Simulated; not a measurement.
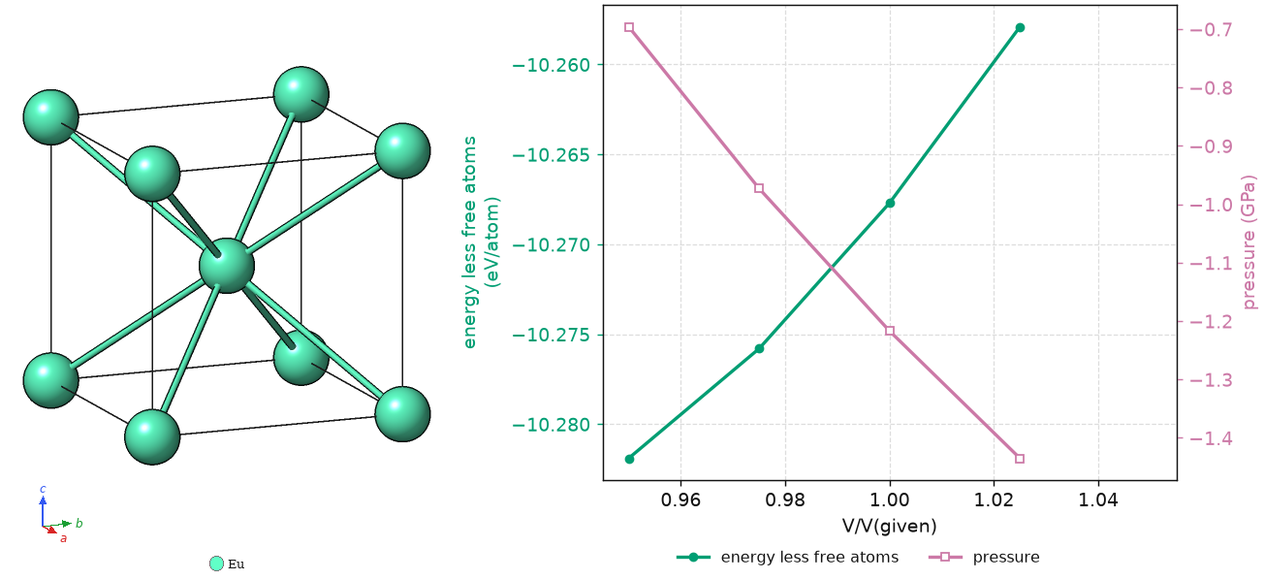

The plot gives the computed energy less free atoms and pressure against V/V(given) for Eu, space group Im-3m (No. 229). The conventional cell is drawn beside the plot.

Starting cell:
```
CELL_PARAMETERS angstrom
-2.27550 2.27550 2.27550
2.27550 -2.27550 2.27550
2.27550 2.27550 -2.27550
ATOMIC_POSITIONS crystal
Eu 0.00000 0.00000 0.00000
```

Calculation: periodic Kohn-Sham DFT of a crystal at fixed atoms, scaled to the stated factor times the given cell; pressure positive in compression, energy less spherical unpolarised free atoms. Level: PBE, collinear spin. The state reached is ferromagnetic.

```tsv
setting	value
method	all-electron LAPW
relativity	scalar
k mesh	13×13×13
occupations	Fermi–Dirac
smearing width	0.05 eV
basis error target	0.25 (meV/atom)
nucleus	Gaussian
```

V(given) is 47.13 Å³/atom.

The point at V/V(given) 1.050 is left out of the plot. What does the calculation give there?

```tsv
V/V(given)	energy less free atoms (eV/atom)	pressure (GPa)
1.050	-10.2466	-1.634
```

Keep in mind: no spin-orbit coupling on heavy atoms; open f shell, the state may not be the lowest; the volumes run don't bracket the minimum of the energy, so any equilibrium value is extrapolated.

Run times: 5 timed runs behind this needed 15 to 20 s of wall time each (median 16 s), on one thread (processor not recorded). The program was a development build.
